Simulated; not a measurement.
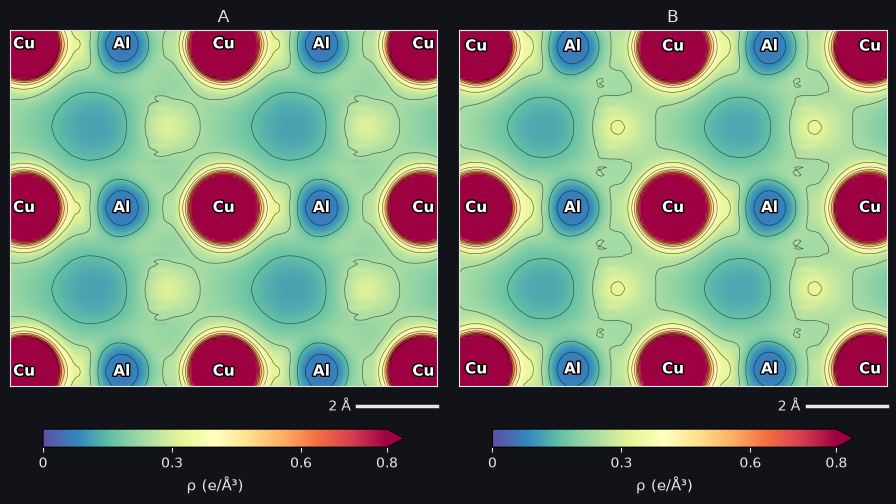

Al3Cu2. The valence pseudo-density of two cells that differ in size, on the (11̄0) plane of each (indices in the axes of the calculation cell), at one length scale and on one colour scale; one has 13.9 and the other 14.5 Å³ an atom.

Space group P-3m1; a cell that goes back to a database of computed crystals (as listed there, or changed since), not necessarily the ambient phase.

Computed with Kohn-Sham DFT of a periodic cell, PBEsol, built-in PAW.

The density is the valence pseudo-density of a PAW calculation; it isn't the true density close to the nuclei.

The larger cell:

```
CELL_PARAMETERS angstrom
4.09195 0.00000 0.00000
-2.04598 3.54373 0.00000
0.00000 0.00000 4.99278
ATOMIC_POSITIONS crystal
Cu 0.66667 0.33333 0.16049
Cu 0.33333 0.66667 0.83951
Al 0.66667 0.33333 0.65007
Al 0.33333 0.66667 0.34993
Al 0.00000 0.00000 0.00000
```

The smaller cell: a = 4.037 Å, b = 4.037 Å, c = 4.925 Å, α = 90.00°, β = 90.00°, γ = 120.00°.

Which is the denser cell? Describe the effect of the change.

Answer. Panel B is the smaller cell, by 4 % in volume. From the larger cell to the smaller, the shortest Al–Cu contact goes from 2.44 to 2.41 Å, and the density at its midpoint from 0.33 to 0.35 e/Å³; the pressure goes from 0.2 to 5 GPa.

Run times: of two timed runs behind this (PBEsol single point; inputs of 5 atoms), the shorter took 7.2 s of wall time and the longer 8 s, on one thread of Intel Xeon at 2.3 GHz. Launch command: `dft run input.yaml --threads 1 --pin off --max-ram 3584MiB --backend cpu --events-out ev --progress --plain --runs-dir out`. The hosts were shared, and the program was a development build.
